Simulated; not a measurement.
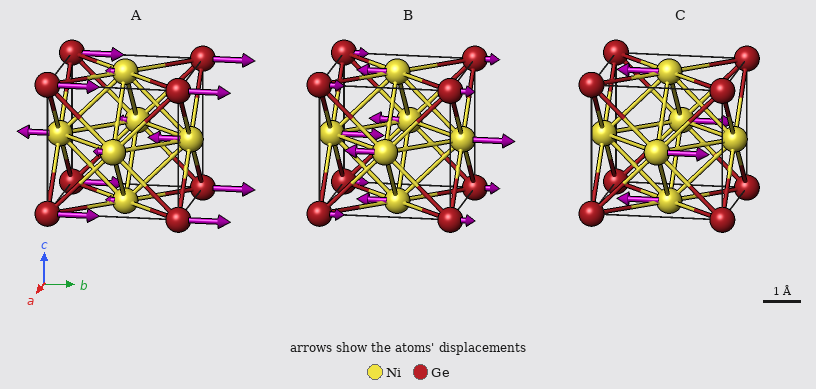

Modes of solid Ni₃Ge at 1.02 times its rest volume, space group Pm-3m (No. 221), at the zone centre (one member of each degenerate set). The purple arrows give the relative displacements of the atoms. Style: ball-and-stick. Shown: the cell of the calculation, slightly off an axis.

Theory: DFT PBE, scalar-relativistic, plane waves, PAW.

The frequencies depend somewhat on the k-mesh and the smearing.

### Which are infrared-active and which Raman-active?

A is T₁u, infrared-active by symmetry (153 cm⁻¹). B is T₁u, infrared-active by symmetry (266 cm⁻¹). C is T₂u, silent by symmetry (neither infrared- nor Raman-active) (172 cm⁻¹). The crystal has a centre of inversion, so no mode is both. In a metal the free carriers screen the infrared response.

Time and hardware: the PBE phonon run behind this took 2.6 min of wall time on 2 threads of Arm Neoverse V2, with a peak memory of 2.3 GiB. The host was shared, so the time is rough. The program was a development build.
